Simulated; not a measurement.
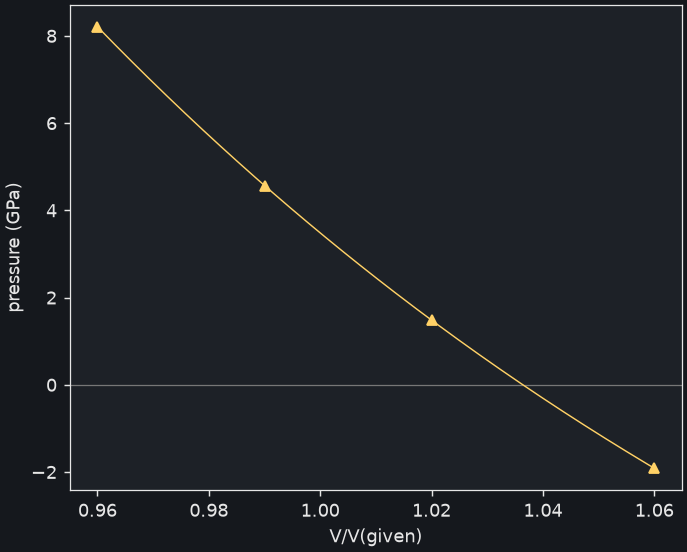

How it was computed, with an electronic-structure code: periodic Kohn-Sham DFT of a crystal at fixed atoms, scaled to the stated factor times the given cell; pressure positive in compression. Level: LDA.

| setting | value |
| --- | --- |
| method | all-electron PAW |
| relativity | scalar |
| k mesh | 8×8×5 |
| occupations | Fermi–Dirac |
| smearing width | 0.01 eV |
| nucleus | Gaussian |

The given structure:
```
Sn S
1.0
     3.59830    0.00000    0.00000
    -1.79920    3.11620    0.00000
     0.00000    0.00000    5.49400
Sn S
1 2
Cartesian
  0.0000 0.0000 0.0000
  1.7991 1.0387 1.4499
  0.0000 2.0775 4.0441
```

Caption: Pressure against V/V(given) for SnS₂, space group P-3m1 (No. 164).

V(given) is 20.53 Å³/atom.

The pressure falls from 8.2 GPa at V/V(given) 0.96 to −1.9 GPa at 1.06, and changes sign near 1.04.

Note: field gradient without spin-orbit coupling on heavy atoms; the atomic fractions, and in a volume scan the shape, are frozen while scaling, which makes layered, chain and framework solids too stiff.

Input of one of the runs behind the figure:
```
crystal:
  lattice:
    - [3.62213084, 0.0, 0.0]
    - [-1.8110654199, 3.1368573232, 0.0]
    - [0.0, 0.0, 5.5303851663]
  atoms:
    - { symbol: Sn, position: [0.0, 0.0, 0.0] }
    - { symbol: S, position: [0.6666666667, 0.3333333333, 0.2639] }
    - { symbol: S, position: [0.3333333333, 0.6666666667, 0.7361] }
kpoints:
  mp_grid: { grid: [8, 8, 5] }
scf:
  occupations: { method: fermi_dirac, width: 0.01 }
hamiltonian:
  xc: lda
  pseudopotentials: { kind: all_electron, datasets: crystal }
output:
  forces: true
  stress: true
  eigenvalues: true
  efg: { contact_densities: true }
```

Command:
```bash
dft run input.yaml --threads 1 --pin off --max-ram 4096MiB --backend cpu --events-out ev --progress --plain --runs-dir out
```

Time and hardware: 4 timed runs behind this (inputs of 3 atoms) needed 13 to 17 s of wall time each, on one thread of Intel Xeon Platinum 8488C (Sapphire Rapids). The hosts were shared, and the program was a development build.
